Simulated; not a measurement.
System: SiO₂, space group Ama2 (No. 40).

The given structure:
```cif
data_structure
_symmetry_space_group_name_H-M 'P 1'
_symmetry_Int_Tables_number 1
_cell_length_a 8.2914
_cell_length_b 5.0522
_cell_length_c 5.0522
_cell_angle_alpha 120.977
_cell_angle_beta 90.000
_cell_angle_gamma 90.000
_cell_volume 181.45
loop_
_atom_site_label
_atom_site_type_symbol
_atom_site_fract_x
_atom_site_fract_y
_atom_site_fract_z
_atom_site_occupancy
Si1 Si 0.93730 0.66900 0.34000 1
Si2 Si 0.43730 0.34000 0.66900 1
Si3 Si 0.56270 0.66900 0.34000 1
Si4 Si 0.06270 0.34000 0.66900 1
O1 O 0.00000 0.60310 0.60310 1
O2 O 0.54210 0.03150 0.46370 1
O3 O 0.25000 0.26260 0.57690 1
O4 O 0.45790 0.46370 0.03150 1
O5 O 0.75000 0.57690 0.26260 1
O6 O 0.04210 0.46370 0.03150 1
O7 O 0.50000 0.60310 0.60310 1
O8 O 0.95790 0.03150 0.46370 1
```

Input of one of the runs behind the figure:
```
crystal:
  lattice:
    - [8.2384733875, 0.0, 0.0]
    - [0.0, 4.3686534938, 2.4727959508]
    - [0.0, -4.3686534938, 2.4727959508]
  atoms:
    - { symbol: Si, position: [0.9373349773, 0.6690136439, 0.3399749522] }
    - { symbol: Si, position: [0.4373349773, 0.3399749522, 0.6690136439] }
    - { symbol: Si, position: [0.5626650227, 0.6690136439, 0.3399749522] }
    - { symbol: Si, position: [0.0626650227, 0.3399749522, 0.6690136439] }
    - { symbol: O, position: [0.0, 0.603111158, 0.603111158] }
    - { symbol: O, position: [0.5420867247, 0.031483917, 0.4637044345] }
    - { symbol: O, position: [0.25, 0.2625559065, 0.5768728723] }
    - { symbol: O, position: [0.4579132753, 0.4637044345, 0.031483917] }
    - { symbol: O, position: [0.75, 0.5768728723, 0.2625559065] }
    - { symbol: O, position: [0.0420867247, 0.4637044345, 0.031483917] }
    - { symbol: O, position: [0.5, 0.603111158, 0.603111158] }
    - { symbol: O, position: [0.9579132753, 0.031483917, 0.4637044345] }
basis:
  ecutwfc: 500
kpoints:
  mp_grid: { grid: [4, 6, 6] }
hamiltonian:
  xc: r2scan
scf:
  occupations: { method: gaussian, width: 0.02 }
output:
  forces: true
  stress: true
  eigenvalues: true
relax:
  adjacent_minimum: "off"
  f_tol: 0.008
  max_steps: 50
  cell: { stress_tol: 0.08, p_target: 2.0 }
```

Command:
```bash
dft run input.yaml --threads 2 --pin off --max-ram 5120MiB --backend cpu --events-out ev --progress --plain --runs-dir out
```

Calculation: volume, enthalpy and cell of a crystal along a series of hydrostatic pressures at zero temperature, keeping its symmetry; changes are against the given cell; the k mesh follows the cell and the gap; plane waves with PAW datasets, Γ-centred k mesh. Level: r2SCAN, no spin polarisation.

wave cutoff 500 eV; occupations Gaussian; k mesh at zero pressure 4×6×6; smearing width at zero pressure 0.02 eV.

Describe the result: the volume change against applied pressure. The applied pressure takes the values −2, 0, 2, 5 GPa.

The volume change falls from 9.39 % at applied pressure −2 GPa to −13.93 % at 5 GPa.

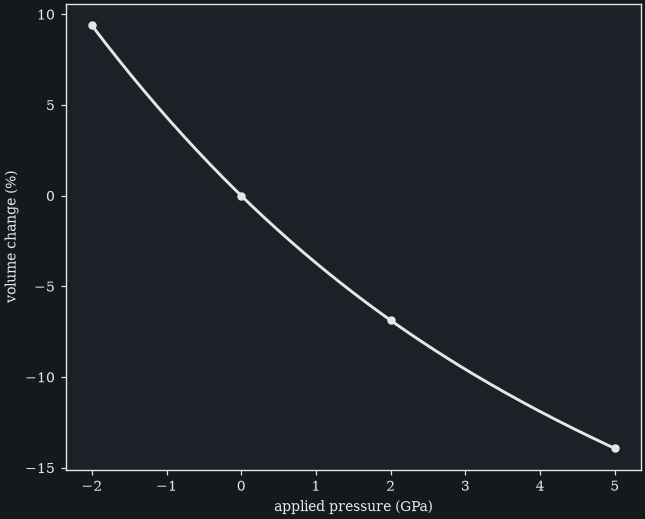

Cost: 4 timed runs behind this (inputs of 12 atoms) took 1.8 to 5.8 min of wall time each, on 2 threads of Intel Xeon Platinum 8175M (Skylake/Cascade Lake) or Intel Xeon Platinum 8375C (Ice Lake). Among them: r2SCAN cell relaxation, 1.8 min. The hosts were shared, so the times are rough. The program was a development build.
